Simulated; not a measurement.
Consider BeSe.

```cif
data_structure
_symmetry_space_group_name_H-M 'P 1'
_symmetry_Int_Tables_number 1
_cell_length_a 5.0700
_cell_length_b 5.0700
_cell_length_c 5.0700
_cell_angle_alpha 90.000
_cell_angle_beta 90.000
_cell_angle_gamma 90.000
_cell_volume 130.32
loop_
_atom_site_label
_atom_site_type_symbol
_atom_site_fract_x
_atom_site_fract_y
_atom_site_fract_z
_atom_site_occupancy
Se1 Se 0.75000 0.75000 0.25000 1
Se2 Se 0.25000 0.75000 0.75000 1
Se3 Se 0.25000 0.25000 0.25000 1
Se4 Se 0.75000 0.25000 0.75000 1
Be1 Be 0.50000 0.50000 0.00000 1
Be2 Be 0.00000 0.50000 0.50000 1
Be3 Be 0.00000 0.00000 0.00000 1
Be4 Be 0.50000 0.00000 0.50000 1
```

Space group F-43m; computed pressure about 5 GPa in this cell.

Method: Kohn-Sham DFT of a periodic cell, PBE, built-in PAW.

### Predict the valence pseudo-density and electron localisation function between the atoms.

Be–Se (2.20 Å): ρ is about 0.63 e/Å³ halfway; the ELF peaks at about 0.90 between the atoms; a polar covalent bond.

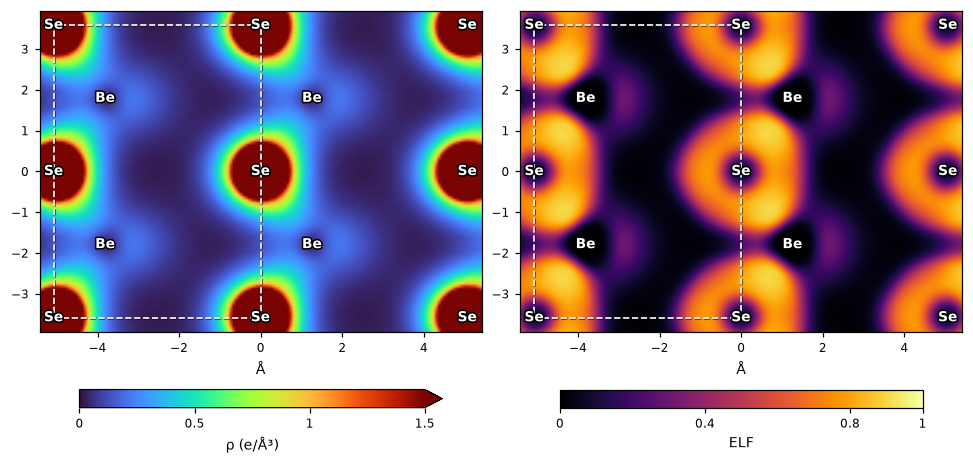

Computed valence pseudo-density and electron localisation function on the (110) plane of the conventional cell, in this order. 

The density is the valence pseudo-density of a PAW calculation; it isn't the true density close to the nuclei.

Cost: a run of the PBE band structure behind this (2 atoms in its input) needed 3 s of wall time on one thread of Intel Xeon at 2.3 GHz, with a peak memory of 0.35 GiB. Launch command: `dft run input.yaml --threads 1 --pin off --max-ram 3584MiB --backend cpu --events-out ev --progress --plain --runs-dir out`. The host was shared, so the time is rough. The program was a development build.
